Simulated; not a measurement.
**AlNi3: density, localisation and related maps**

```cif
data_structure
_symmetry_space_group_name_H-M 'P 1'
_symmetry_Int_Tables_number 1
_cell_length_a 5.6038
_cell_length_b 5.6038
_cell_length_c 5.6038
_cell_angle_alpha 90.000
_cell_angle_beta 90.000
_cell_angle_gamma 90.000
_cell_volume 175.97
loop_
_atom_site_label
_atom_site_type_symbol
_atom_site_fract_x
_atom_site_fract_y
_atom_site_fract_z
_atom_site_occupancy
Ni1 Ni 0.75000 0.25000 0.25000 1
Ni2 Ni 0.25000 0.75000 0.25000 1
Ni3 Ni 0.25000 0.25000 0.75000 1
Ni4 Ni 0.75000 0.75000 0.75000 1
Ni5 Ni 0.00000 0.00000 0.00000 1
Ni6 Ni 0.50000 0.50000 0.00000 1
Ni7 Ni 0.50000 0.00000 0.50000 1
Ni8 Ni 0.00000 0.50000 0.50000 1
Ni9 Ni 0.25000 0.25000 0.25000 1
Ni10 Ni 0.75000 0.75000 0.25000 1
Ni11 Ni 0.75000 0.25000 0.75000 1
Ni12 Ni 0.25000 0.75000 0.75000 1
Al1 Al 0.50000 0.00000 0.00000 1
Al2 Al 0.00000 0.50000 0.00000 1
Al3 Al 0.00000 0.00000 0.50000 1
Al4 Al 0.50000 0.50000 0.50000 1
```

Space group Fm-3m; a cell that goes back to a database of computed crystals (as listed there, or changed since), not necessarily the ambient phase; computed pressure about 10 GPa in this cell; spin-polarised.

Theory: Kohn-Sham DFT of a periodic cell, PBEsol, built-in PAW.

Core electrons are frozen (PAW), and the valence fields are smoothed inside the atomic spheres.

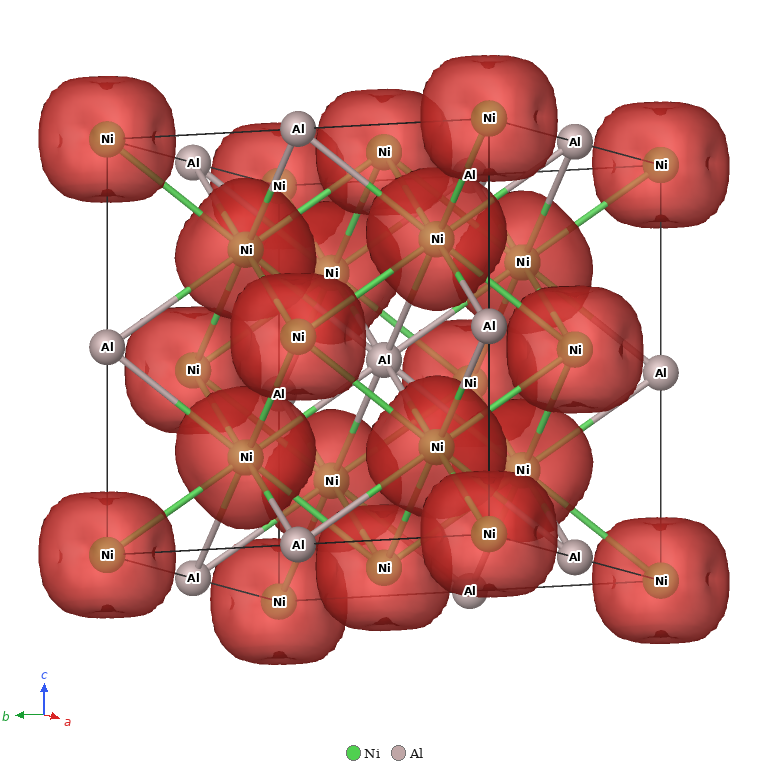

Figure 1. Isosurface of the spin density at +0.04 e/Å³ (red), seen at an oblique angle. Sticks mark near contacts.

> Where is the spin, and how is it ordered?

The largest spin moments sit on Ni: +1.2 μB (×4) and +1.1 μB (×8) in one cell of 16 atoms, with smaller moments on Al (up to +0.11 μB): parallel main moments (a ferromagnetic arrangement) in this solution. The cell of the calculation (4 atoms) carries 3.8 μB of net spin moment.

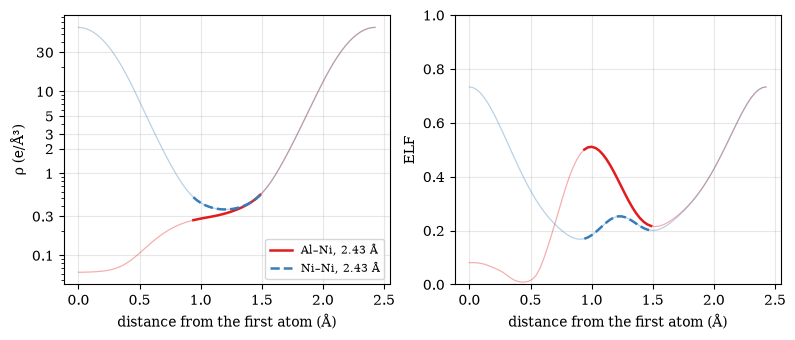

Figure 2. Valence electron density and electron localisation function along straight lines between neighbouring atoms. Thin, pale parts lie inside the atomic spheres.

> Compare the contacts.

Al–Ni (2.43 Å): the density is about 0.33 e/Å³ at the midpoint; the ELF is about 0.40 at the midpoint.
Ni–Ni (2.43 Å): the density is about 0.36 e/Å³ at the midpoint; the ELF is about 0.25 at the midpoint; no shared electron pair shows on this line.

> Does the calculation give a band gap?

It is gapless in this calculation (a metal or semimetal).

Run time: the PBEsol single point behind this (4 atoms in its input) took 2.8 s of wall time on 2 threads of Arm Neoverse V2, with a peak memory of 0.33 GiB. The command was `dft run input.yaml --threads 2 --pin off --max-ram 5632MiB --backend cpu --events-out ev --progress --plain --runs-dir out`. The host was shared, and the program was a development build.
